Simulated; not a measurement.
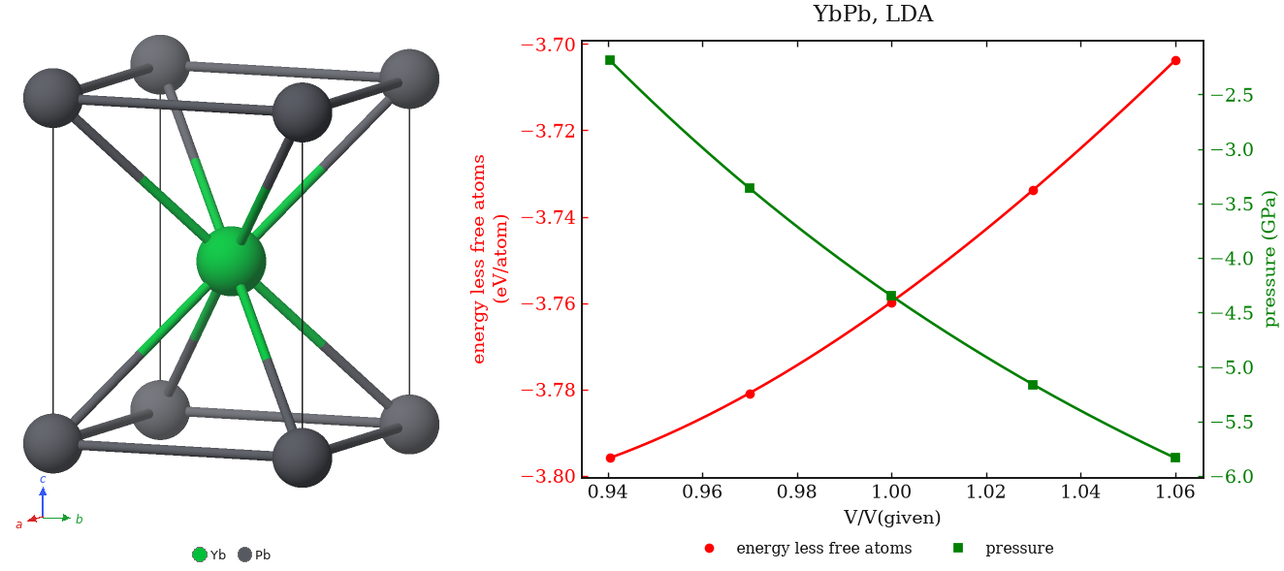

The plot gives the computed energy less free atoms and pressure against V/V(given) for YbPb, space group P4/mmm (No. 123). The conventional cell is drawn beside the plot.

Structure:
```xyz
2
Lattice="3.5649 0.0000 0.0000 0.0000 3.5649 0.0000 0.0000 0.0000 4.5820" Properties=species:S:1:pos:R:3 pbc="T T T"
Yb    1.7824    1.7824    2.2910
Pb    0.0000    0.0000    0.0000
```

How it was computed, with an electronic-structure code: periodic Kohn-Sham DFT of a crystal at fixed atoms, scaled to the stated factor times the given cell; pressure positive in compression, energy less spherical unpolarised free atoms. Level: LDA, no spin-orbit coupling.

- method: all-electron LAPW
- relativity: scalar
- k mesh: 12×12×9
- occupations: Fermi–Dirac
- smearing width: 0.03 eV
- basis error target: 0.5 (meV/atom)
- nucleus: Gaussian

V(given) is 29.11 Å³/atom.

### How does the energy less free atoms vary with V/V(given)?

It rises from −3.7959 eV/atom at V/V(given) 0.941 to −3.7038 eV/atom at 1.060.

### Read off the course of the pressure.

It falls from −2.188 GPa at V/V(given) 0.941 to −5.835 GPa at 1.060.

Limits of the calculation: no spin-orbit coupling on heavy atoms; open f shell, the state may not be the lowest; the volumes run don't bracket the minimum of the energy, so any equilibrium value is extrapolated; the atomic fractions, and in a volume scan the shape, are frozen while scaling, which makes layered, chain and framework solids too stiff.

Timing: 5 timed runs behind this (inputs of 2 atoms) took 1.8 to 2.1 min of wall time each (median 1.9 min), on one thread (processor not recorded). The program was a development build.
